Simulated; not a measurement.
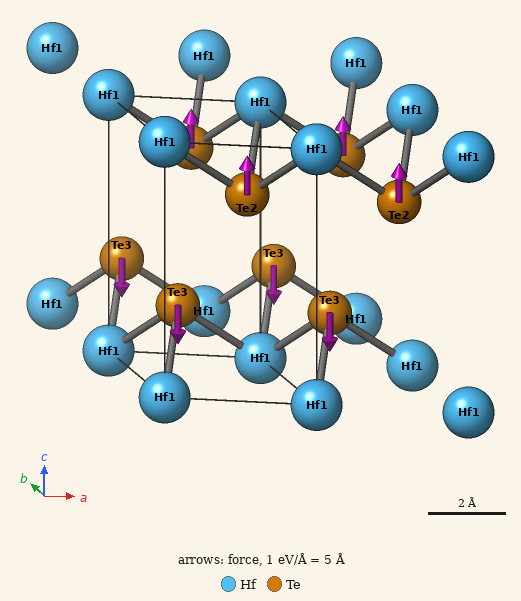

Starting geometry of crystalline HfTe$_{2}$ (set up in P-3m1) with the computed forces as purple arrows. The picture is a ball-and-stick view of the cell of the calculation, repeated 2 × 2 × 1 with one cell outlined, seen slightly off an axis.

The run lets cell and atoms move.

Computed with an electronic-structure code, Kohn-Sham DFT of a periodic cell, LDA, built-in PAW.

Input file:
```yaml
crystal:
  lattice:
    - [3.9924001523, 0.0, 0.0]
    - [-1.9962000762, 3.457519954, 0.0]
    - [0.0, 0.0, 7.03236271]
  atoms:
    - { symbol: Hf, position: [0.0, 0.0, 0.0] }
    - { symbol: Te, position: [0.6666666667, 0.3333333333, 0.75269935] }
    - { symbol: Te, position: [0.3333333333, 0.6666666667, 0.24730065] }
hamiltonian:
  xc: lda
  pseudopotentials: { kind: paw }
kpoints:
  mp_grid: { grid: [8, 8, 4] }
scf:
  occupations: { method: fermi_dirac, width: 0.05 }
output:
  forces: true
  stress: true
  eigenvalues: true
relax:
  f_tol: 0.01
  max_steps: 40
  cell: { stress_tol: 0.05 }
```

Run as
```bash
dft run input.yaml --threads 2 --pin off --max-ram 5632MiB --backend cpu --events-out ev --progress --plain --runs-dir out
```

**Is this structure relaxed? If not, where do the atoms go?**

It isn't relaxed: the largest force vector, on Te atoms, is 0.22 eV/Å. Measured relative to the changing cell, the final displacements run against the starting forces (cosine between the two patterns −1.00). The energy falls by 0.156 eV per cell of the calculation in 6 accepted moves (7 points after the start). Largest force component: 0.22 eV/Å at the start, 0.00077 eV/Å at the end. Pressure: −3.69 GPa at the start and −0.02 GPa at the end. The SCF was repeated once at an unchanged geometry on a basis and grid sized afresh for the cell, which shifted the energy by 2.5 meV per cell of the calculation at most. The largest moves relative to the cell, 0.16 Å, are those of Te2 and Te3. Te3 goes along +c. Hf stays in place. The volume changes by −14.6 %, with a = b 3.992 → 3.844 Å (−3.7 %), c 7.032 → 6.478 Å (−7.9 %). Near-neighbour distances that change, for instance: Hf1–Te2 2.887 → 2.836 Å. Bond angles that change, for instance: Te2–Hf1–Te3 92.5° → 94.7°, Hf1–Te3–Hf1 87.5° → 85.3°, Te2–Hf1–Te2 87.5° → 85.3°. The space group stays P-3m1 (No. 164). Cost: 34 s on 2 threads of Intel(R) Xeon(R) Processor @ 2.70GHz, with other jobs on the host, peak memory 0.47 GiB.
